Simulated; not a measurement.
## TaAl₃: 5 runs along one coordinate

System: TaAl₃ (I4/mmm, 4 atoms in the cell).
Method: DFT PBEsol, scalar-relativistic, plane waves, PAW, no spin polarisation.

The 5 runs differ only in the geometry, by a strain of the cell at fixed fractional positions. Against run 3, the strain is εxx = 0.95 η, εyy = 0.95 η and εzz = η. The structure derives from an entry of the Crystallography Open Database.

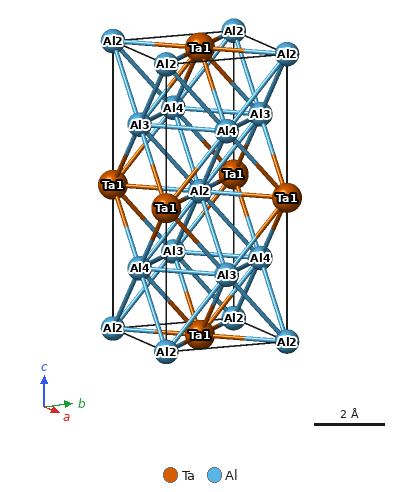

Figure 1. The structure of run 3 (ball-and-stick view of the cell 2 times as large as that of the calculation, set on its symmetry axes, seen slightly off an axis; atoms are numbered from 1 in the order of the input). An atom can appear more than once, as a periodic image.

## Input of run 3
```yaml
crystal:
  lattice:
    - [-1.9024041837, 1.9024041837, 4.2235083242]
    - [1.9024041837, -1.9024041837, 4.2235083242]
    - [1.9024041837, 1.9024041837, -4.2235083242]
  atoms:
    - { symbol: Ta, position: [0.5, 0.5, 0.0] }
    - { symbol: Al, position: [0.0, 0.0, 0.0] }
    - { symbol: Al, position: [0.75, 0.25, 0.5] }
    - { symbol: Al, position: [0.25, 0.75, 0.5] }
basis:
  ecutwfc: 420
kpoints:
  mp_grid: { grid: [16, 16, 16] }
hamiltonian:
  xc: pbesol
scf:
  occupations: { method: fermi_dirac, width: 0.15 }
output:
  eigenvalues: true
phonons:
  method: dfpt
  eigenvectors: true
```

Command:
```bash
dft run input.yaml --threads 1 --pin off --max-ram 3072MiB --backend cpu --events-out ev --progress --plain --runs-dir out
```

Lattice vectors (Å) and fractional positions of run 3:
```
  -1.902404    1.902404    4.223508
   1.902404   -1.902404    4.223508
   1.902404    1.902404   -4.223508
Ta  0.500000  0.500000  0.000000
Al  0.000000  0.000000  0.000000
Al  0.750000  0.250000  0.500000
Al  0.250000  0.750000  0.500000
```

Run 4 differs from it as follows:
```diff
-    - [-1.9024041837, 1.9024041837, 4.2235083242]
-    - [1.9024041837, -1.9024041837, 4.2235083242]
-    - [1.9024041837, 1.9024041837, -4.2235083242]
+    - [-1.9150312309, 1.9150312309, 4.253056396]
+    - [1.9150312309, -1.9150312309, 4.253056396]
+    - [1.9150312309, 1.9150312309, -4.253056396]
```

## Results, with one run withheld

| run | strain parameter η (%) | free energy per atom, from the lowest run given (meV) |
| --- | --- | --- |
| 1 | −2.4011 | 56.09 |
| 2 | −0.4707 | 5.29 |
| 3 | 0.0000 | 0.19 |
| 4 | 0.6986 | ? |
| 5 | 1.3881 | 0.00 |

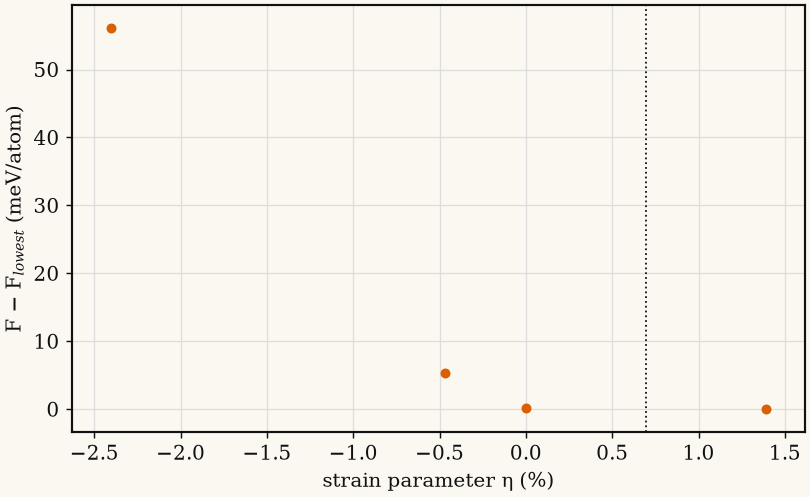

Figure 2. Free energy per atom of the runs given; the dotted line marks run 4.

Estimate the energy of run 4 from the others.

A quadratic polynomial in the coordinate, fitted to the 4 runs given, misses them by at most 0.15 meV per atom. With x = η + 0.3709, it reads F = 4.0593 − 13.123 x + 6.1564 x² (meV per atom). At run 4 it gives −2.93 meV per atom, and the run itself gives −2.59. The fit has its minimum at η = 0.6949 %.

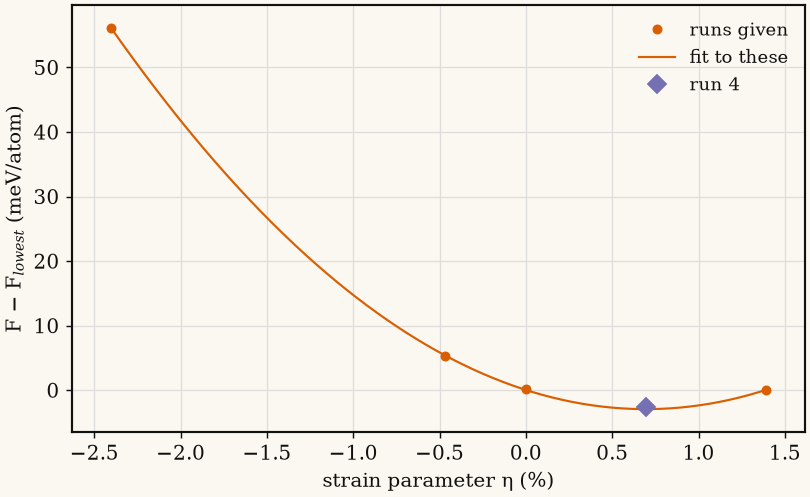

Figure 3. The fit and the withheld run.

## Output, shortened to warnings, some set-up lines, iterations and results (run 4)
```
Basis set: ecut = 420 eV, 1219 PW (Γ), exchange–correlation on 72×72×72 points (8 copies of the dense FFT grid, shifted against one another)
Symmetry: 16 space group operations
k-points: 621 of 4096 (irreducible under 4 space group operations, time reversal used)
Initial density: superposition of atomic densities (neutral atoms: chi_scale 0, normalization atom), corrected by the library's trained network
[...]
SCF iter   1: F=—  HF=-11381.442937 eV  |F-HF|=—  |Δ(HF+E_count)|=         —  Δρ=3.06e-3  dr2=1.27e-2  ethr=1.77e-3  ⟨swp⟩=5.5  Hψ=57324  notcnv=0
SCF iter   2: F=—  HF=-11381.440830 eV  |F-HF|=—  |Δ(HF+E_count)|=   2.11e-3  Δρ=1.27e-3  dr2=1.42e-3  ethr=5.78e-5  ⟨swp⟩=1.1  Hψ=14975  notcnv=0
SCF iter   3: F=—  HF=-11381.440634 eV  |F-HF|=—  |Δ(HF+E_count)|=   1.96e-4  Δρ=4.20e-4  dr2=1.44e-4  ethr=6.45e-6  ⟨swp⟩=2.0  Hψ=11732  notcnv=0
SCF iter   4: F=—  HF=-11381.440608 eV  |F-HF|=—  |Δ(HF+E_count)|=   2.59e-5  Δρ=5.89e-5  dr2=3.02e-6  ethr=6.54e-7  ⟨swp⟩=2.1  Hψ=13587  notcnv=0
SCF iter   5: F=—  HF=-11381.440608 eV  |F-HF|=—  |Δ(HF+E_count)|=   2.62e-7  Δρ=9.71e-6  dr2=9.33e-8  ethr=1.37e-8  ⟨swp⟩=2.0  Hψ=13912  notcnv=0
SCF iter   6: F=—  HF=-11381.440608 eV  |F-HF|=—  |Δ(HF+E_count)|=   5.09e-7  Δρ=1.39e-6  dr2=8.80e-10  ethr=4.24e-10  ⟨swp⟩=2.2  Hψ=14499  notcnv=0
SCF iter   7: F=—  HF=-11381.440608 eV  |F-HF|=—  |Δ(HF+E_count)|=  5.82e-11  Δρ=1.68e-7  dr2=1.83e-11  ethr=4.00e-12  ⟨swp⟩=2.4  Hψ=15000  notcnv=0
SCF iter   8: F=-11381.440608 eV  HF=-11381.440608 eV  |F-HF|=5.46e-12  |Δ(HF+E_count)|=  1.82e-12  Δρ=3.01e-8  dr2=7.13e-13  ethr=1.00e-12  ⟨swp⟩=5.0  Hψ=37797  notcnv=0
SCF 1 converged in 8 iterations: F = -11381.440608 eV  dr2 = 7.13e-13
DFPT response loops at Γ: preconditioner auto → Kerker (q_TF=auto, 2.293 Å⁻¹) (partly filled bands, converged f_vac=0.000); β = 1.00, the filter's whole step (`scf.mixing.beta` (0.50) is not read by the response loops under this deck's `scf.mixing.preconditioner`; to damp them name `kerker` or …
SCF converged after 8 iterations
Free energy (F): -11381.440608 eV
Harris-Foulkes:  -11381.440608 eV  (|F-HF|=5.46e-12)
Internal energy: -11381.381825 eV  (E = F + TS)
E sigma→0 (E₀):  -11381.411217 eV
Entropy (-TS):   -0.058784 eV (-14.696 meV/atom)
Fermi energy:    11.876377 eV
--- Per-component energies (eV) ---
  E_band       = -135.862382
  E_kinetic    = 440.074775
  E_local      = -958.653304  (includes V_loc(G=0)·N_el)
  E_nonlocal   = 49.482711
  E_hartree    = 377.391281
  E_xc         = -337.371708
  E_vxc        = -294.099335  (∫ρ·V_xc dr)
  E_paw        = -9637.875754  (= ΣΔE_a)
  E_vpaw       = -127.449921  (= ΣTr[D̂ρ^β])
  E_aug_tail   = 0.000133  (compensation charges beyond the density's cutoff)
  E_ewald      = -1314.701021
  E_core_change = 0.271064  (= ΣΔE_core)
  E_smearing   = -0.058784  (= −TS)
  E_closure    = 0.000000  (closes the sum)
  Σ components = -11381.440608   (vs F -11381.440608, Δ=0.00e0)
--- Phonons (Γ-DFPT): 6 representative perturbations + reference, on 621 of 4096 k-points (Σ response iterations 18) ---
  k mesh reduced under 4 symmetry operations, with k and −k counted as one. Each operation leaves every solved displacement unchanged or reverses it
  ASR residual: 4.517e-4 → 0.000e0 eV/Å²; symmetrization residual: 3.583e-6 eV/Å²
  ASR residual per site (eV/Å²): 4.52e-4 9.81e-6 1.46e-5 1.46e-5
  Γ frequencies (cm⁻¹): 0.00 0.00 0.00 163.58 207.42 207.42 286.42 313.19 334.45 334.45 359.35 359.35
  non-analytic LO–TO correction: not included (Born effective charges unavailable; polar crystals: no LO–TO splitting at Γ)
```

Notes: Results are sensitive to the k-point mesh. Spin–orbit coupling is left out, which matters for Ta.

Cost: 5 timed runs behind this (PBEsol phonon) took 6.9 to 7.4 min of wall time each (median 7 min), on one thread of Arm Neoverse V1. The hosts were shared, and the program was a development build.
